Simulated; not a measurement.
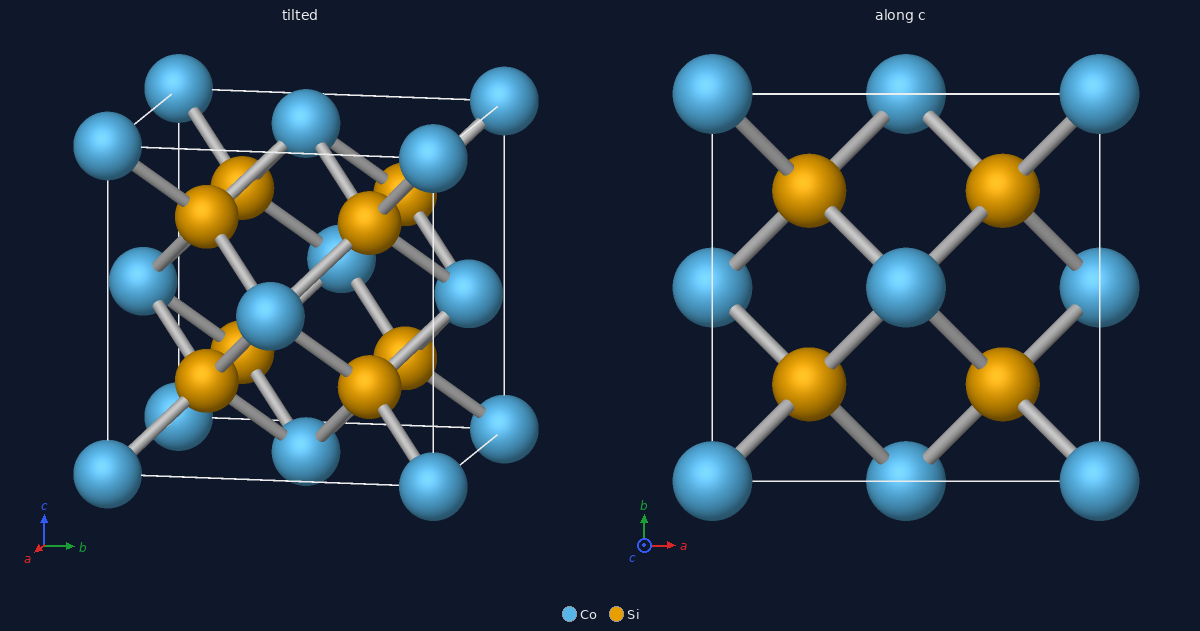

Ball-and-stick representation of a periodic structure, projected slightly off an axis and along the c axis. Thin lines show the conventional unit cell, with boundary atoms drawn in all their periodic places.

CoSi2, space group Fm-3m (No. 225), a = 5.31 Å, b = 5.31 Å, c = 5.31 Å, α = 90.00°, β = 90.00°, γ = 90.00°.

Level of theory: DFT PBEsol, scalar-relativistic, plane waves, PAW. Settings were an energy cutoff of 420 eV, k-points about 0.17 Å⁻¹ apart, Gaussian smearing of 0.1 eV, no spin polarisation (a spin-restricted run, not always the ground state).

**Is it conducting or gapped at this level?**

No gap: in this calculation bands cross the Fermi level.

**How far is the cell from zero pressure?**

The computed pressure is 0.0 GPa, close to zero.

Provenance: a structure based on an entry of the Crystallography Open Database. Earlier steps of the study may have refined or changed the cell and positions. The program was used for an electronic-structure calculation on it.

The PBEsol single point behind this (9 atoms in its input) took 4.7 s of wall time on 4 threads of Arm Neoverse V2, with a peak memory of 0.61 GiB. The host was shared with other jobs. The program was a development build.
